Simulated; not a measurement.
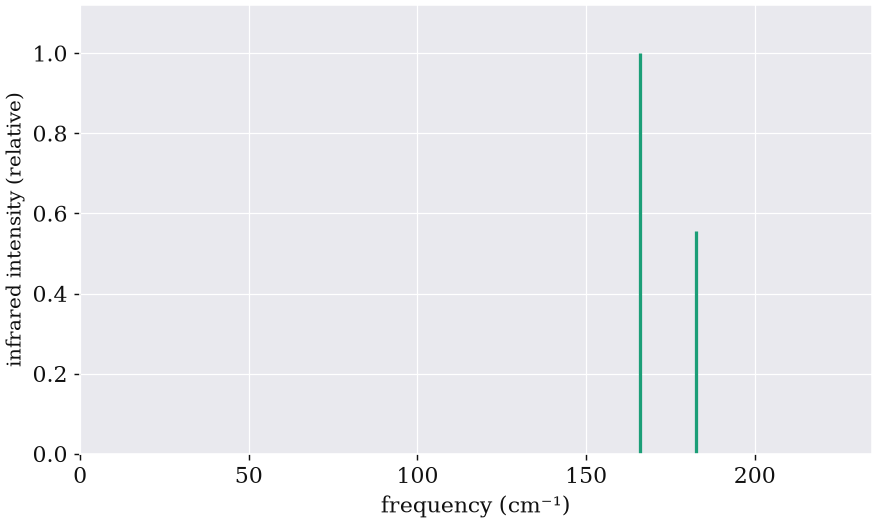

The picture above shows the infrared spectrum of the zone-centre phonons. The spectrum is scaled to its strongest line. These are zero-field (TO) frequencies; inactive modes don't show.

Calculation: perturbation theory at the zone centre of a relaxed insulator, optical modes (intensities summed over a level), dielectric tensors and Born charges, a negative frequency is imaginary, spin-unpolarised plane waves. Level: PBEsol.

### For which of these solids was it computed?
A. LaGaO₃, Pm-3m (No. 221), 11.5 Å³/atom
B. CuCl, P6_3mc (No. 186), 18.5 Å³/atom
C. Sr₂BBrN₂, R-3m (No. 166), 21.1 Å³/atom

B, CuCl: strongest line at 166.1, highest clear line at 182.7 cm⁻¹. The others give: Sr₂BBrN₂, strongest line at 1728.4, highest clear line at 1728.4 cm⁻¹; LaGaO₃, strongest line at 66.3, highest clear line at 655.0 cm⁻¹.

For CuCl, limits of the calculation: response not fully shown to be converged on the k mesh.

Time and hardware: 3 timed runs behind this (PBEsol phonon) needed 40 s to 3.7 min of wall time each, on 2 to 4 threads of Arm Neoverse V1. The hosts were shared, so the times are rough. The program was a development build.
